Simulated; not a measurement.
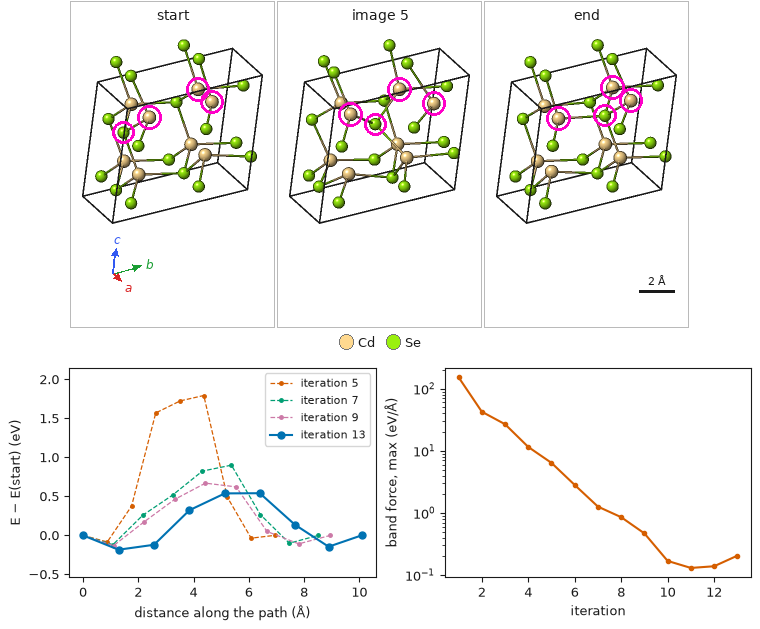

A search for the minimum-energy path of a defect cell of composition Cd₈Se₇ with a Se vacancy (15 atoms in the cell) by the nudged elastic band. Images are numbered from 0 (start) to 8 (end). The plot follows the band through its iterations. A ball-and-stick model of the reduced simulation cell (origin moved), seen slightly off an axis. The atoms that move most are ringed. Lengths and directions refer to the drawn axes. Bonds to atoms that aren't drawn are left out.

The calculation used DFT PBEsol, scalar-relativistic, plane waves, PAW. Set-up: plane-wave cutoff 420 eV; k-point mesh 4 × 4 × 4; Gaussian smearing 0.05 eV; 7 movable images; no climbing image; force threshold 0.05 eV/Å; iteration limit 60.

### How did the profile develop, and is the result final?

The result isn't final. The run hit its time limit after 13 iterations, unconverged. The largest component of the band force went from 150 to 0.21 eV/Å. The barrier read from it is provisional: over the last two iterations the highest image moved from 0.65 eV to 0.54 eV. The first iteration put the highest image at 35.72 eV. Relative to the start the highest point is image 5 at +0.54 eV and the end lies at 0.00 eV, but the profile dips to −0.18 eV at image 1 on the way, so there may be an intermediate minimum, or an end is no minimum.

Cost: 32 min on 4 threads of AMD EPYC 9B45 (Zen 5), with other jobs on the host, peak memory 8.8 GiB.
